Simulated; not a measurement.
System: TaRu, space group Pm-3m (No. 221).

Starting cell:
```cif
data_structure
_symmetry_space_group_name_H-M 'P 1'
_symmetry_Int_Tables_number 1
_cell_length_a 3.1870
_cell_length_b 3.1870
_cell_length_c 3.1870
_cell_angle_alpha 90.000
_cell_angle_beta 90.000
_cell_angle_gamma 90.000
_cell_volume 32.37
loop_
_atom_site_label
_atom_site_type_symbol
_atom_site_fract_x
_atom_site_fract_y
_atom_site_fract_z
_atom_site_occupancy
Ta1 Ta 0.50000 0.50000 0.50000 1
Ru1 Ru 0.00000 0.00000 0.00000 1
```

Calculation: plane-wave DFT, no spin polarisation; energies at scaled volumes of the given cell, shape and fractions fixed, counted from the fit's minimum, third-order Birch-Murnaghan fit. Level: r2SCAN.

- k mesh: 8×8×8
- occupations: Fermi–Dirac
- smearing width: 0.05 eV
- potentials: built-in PAW
- wave cutoff: 500 eV
- density cutoff: 2000 eV

What does the calculation give for the energy and pressure against volume? The volume takes the values 15.21, 15.54, 15.86, 16.19, 16.51, 16.83, 17.16 Å³/atom.

A third-order Birch–Murnaghan fit gives V0 = 15.71 Å³/atom, B0 = 269 GPa and B′ = 4.4. The energy is 14.15 meV/atom at volume 15.21 Å³/atom and 94.77 meV/atom at 17.16 Å³/atom; the lowest computed point is at volume 15.86 Å³/atom (1.13 meV/atom), in a single well. The pressure falls from 9.33 GPa at volume 15.21 Å³/atom to −19.47 GPa at 17.16 Å³/atom, and changes sign near 15.72 Å³/atom.

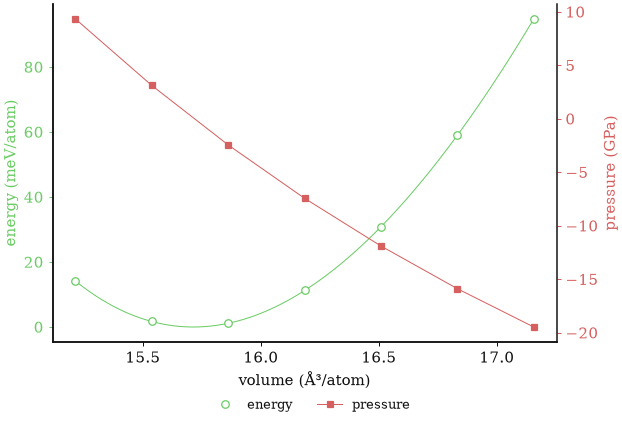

The r2SCAN equation of state behind this (2 atoms in its input) took 16 s of wall time on 2 threads of Arm Neoverse V1. The host was shared with other jobs. The program was a development build.
